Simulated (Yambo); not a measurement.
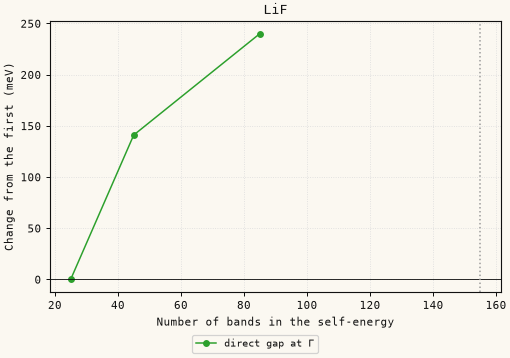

G0W0 gaps of rocksalt LiF, space group Fm-3m, 2 atoms in the primitive cell (cubic a = 4.028 Å) as the number of bands in the self-energy is raised, all else fixed. Method: LDA, PseudoDojo 0.4.1 SR LDA standard, no spin polarisation, no spin-orbit coupling, 6×6×6 k mesh, 1143 eV cutoff, fixed occupations (Yambo).

| number of bands in the self-energy | direct gap at Γ (eV) |
| --- | --- |
| 25 | 13.410 |
| 45 | 13.551 |
| 85 | 13.650 |

> Estimate the values at 155 (dotted line), and the limit.

Lines in 1/N (N being the number of bands in the self-energy) through the last three points give 13.691 eV for the direct gap at Γ. The run gives 13.693 eV. The same form through the last three runs, this one included, points to 13.75 eV in the limit of this setting.

The k mesh is coarse (spacing up to 0.45 Å⁻¹), so the values aren't converged. The settings that aren't varied aren't converged either.

Cost: 4 timed runs behind this (inputs of 2 atoms) needed 21 s to 1.9 min of wall time each, on one thread of AMD EPYC 7R43 (Zen 3). The hosts were shared with other jobs, which can slow a run. The ground-state runs before Yambo's aren't counted.
